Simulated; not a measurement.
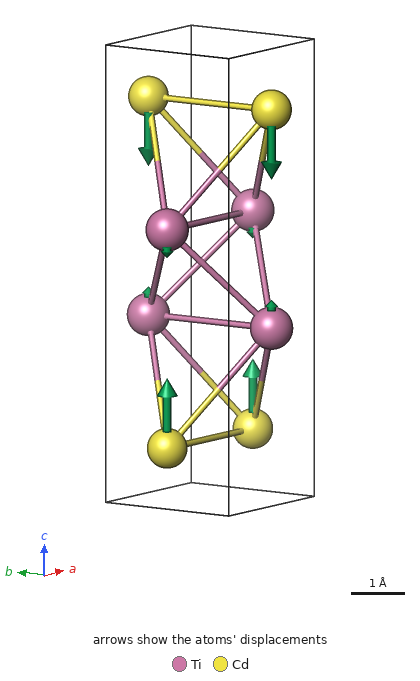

One vibrational mode of solid TiCd at the zone centre. The green arrows are the displacements of the atoms (eigenvector over the root of the mass), of arbitrary overall length and sign. A ball-and-stick model of the cell of the calculation, seen from a free direction.

All numbers below come from DFT PBEsol, scalar-relativistic, plane waves, PAW. Settings: plane-wave cutoff 420 eV; k-point mesh 14 × 14 × 6; occupations fermi dirac; smearing width 0.15 eV; no spin polarisation.

The frequencies depend somewhat on the k-mesh and the smearing.

> Describe the mode and give its frequency.

This is the A₁g mode at 122 cm⁻¹, optical level 3 of 6, counted from below, Raman-active by symmetry. All motion is along c; atoms of one kind move against one another, with no net shift of any sublattice; the kinetic energy is shared as Cd 98 %, Ti 2 %.

Timing: a run of the PBEsol phonon calculation behind this took 6.7 min (wall time) on one thread of Arm Neoverse V1, with a peak memory of 2.1 GiB. The host was shared with other jobs. The program was a development build.
